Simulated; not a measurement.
GaAs

Input file:

```
crystal:
  lattice:
    - [0.0, 5.6033815714, -5.6033815714]
    - [5.6033815714, 5.6033815714, 0.0]
    - [5.6033815714, 0.0, -5.6033815714]
  atoms:
    - { symbol: Ga, position: [0.5, 0.0, 0.5] }
    - { symbol: Ga, position: [0.5, 0.5, 0.5] }
    - { symbol: Ga, position: [0.0, 0.0, 0.5] }
    - { symbol: Ga, position: [0.0, 0.5, 0.5] }
    - { symbol: Ga, position: [0.5, 0.0, 0.0] }
    - { symbol: Ga, position: [0.5, 0.5, 0.0] }
    - { symbol: Ga, position: [0.0, 0.0, 0.0] }
    - { symbol: Ga, position: [0.0, 0.5, 0.0] }
    - { symbol: As, position: [0.125, 0.125, 0.125] }
    - { symbol: As, position: [0.125, 0.625, 0.125] }
    - { symbol: As, position: [0.625, 0.125, 0.125] }
    - { symbol: As, position: [0.625, 0.625, 0.125] }
    - { symbol: As, position: [0.125, 0.125, 0.625] }
    - { symbol: As, position: [0.125, 0.625, 0.625] }
    - { symbol: As, position: [0.625, 0.125, 0.625] }
    - { symbol: As, position: [0.625, 0.625, 0.625] }
basis:
  ecutwfc: 420
  xc_grid: 2
kpoints:
  mp_grid: { grid: [3, 3, 3], shift: [0.0, 0.0, 0.0] }
hamiltonian:
  xc: lda
scf:
  occupations: { method: gaussian, width: 0.02 }
output:
  forces: true
  stress: true
  eigenvalues: true
  write_density: true
  write_potential: true
  elf: true
  volumetric_format: npy
```

Command:

```sh
dft run input.yaml --threads 4 --pin off --max-ram 8192MiB --backend cpu --events-out ev --progress --plain --runs-dir out
```

Space group F-43m; a cell that goes back to a database of computed crystals (as listed there, or changed since), not necessarily the ambient phase.

All numbers below come from DFT LDA, scalar-relativistic, plane waves, PAW.

The density is the valence pseudo-density of a PAW calculation; it isn't the true density close to the nuclei.

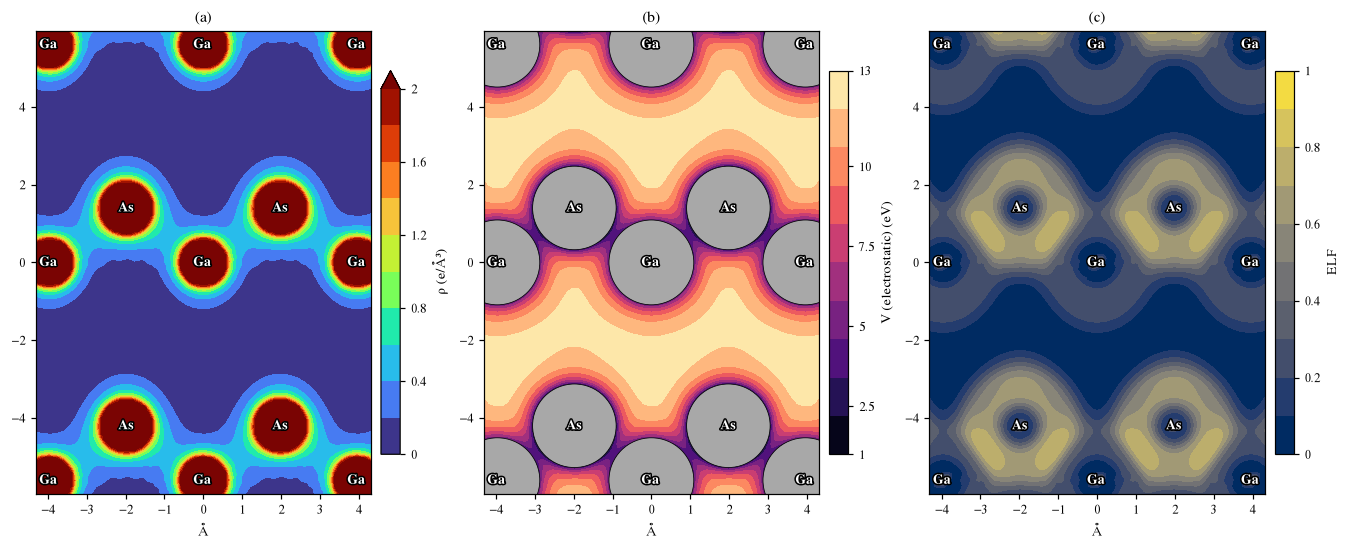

Figure 1. (a) valence electron density; (b) electrostatic potential energy of an electron; (c) ELF on the (11̄0) plane of the calculation cell. Grey discs cover the atomic cores in the potential map.

Q: Interpret the plot.

A: The section cuts through Ga and As sites.
Ga–As (2.43 Å): the density is about 0.51 e/Å³ at the midpoint; the ELF peaks at about 0.80 between the atoms, as expected for a covalent bond.
Between the atoms the lowest density in this plane is 0.02 e/Å³.
The features right at Ga lie inside the PAW spheres, where the map follows smoothed inner orbitals and isn't to be read closely.
Outside the cores the potential energy rises away from the atoms and is highest about 2.4 Å from the nearest atoms; its zero is arbitrary.

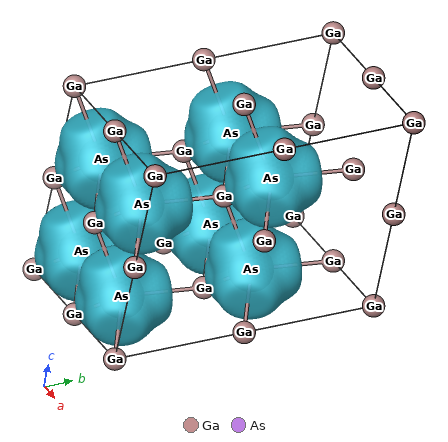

Figure 2. Isosurface of the electron localisation function at 0.55 (cyan), seen slightly off an axis. Only the valence region is drawn (cores and ρ < 0.01 e/Å³ removed). Sticks mark near contacts.

Q: What do the ELF domains correspond to?

A: The surface consists of eight regions on As in which the atom's valence shell and bonds are merged, counted in one cell of 16 atoms. Any copies at cell faces, edges or corners count once.

Q: Does the calculation make it a metal, or give it a gap?

A: It is gapped, with a Kohn–Sham gap of 0.48 eV on the k-point mesh (the band edges may lie off the mesh, which would make the gap smaller).

Timing: the LDA single point behind this (16 atoms in its input) needed 7.3 s of wall time on 4 threads of Arm Neoverse V2, with a peak memory of 1 GiB. The host was shared with other jobs. The program was a development build.
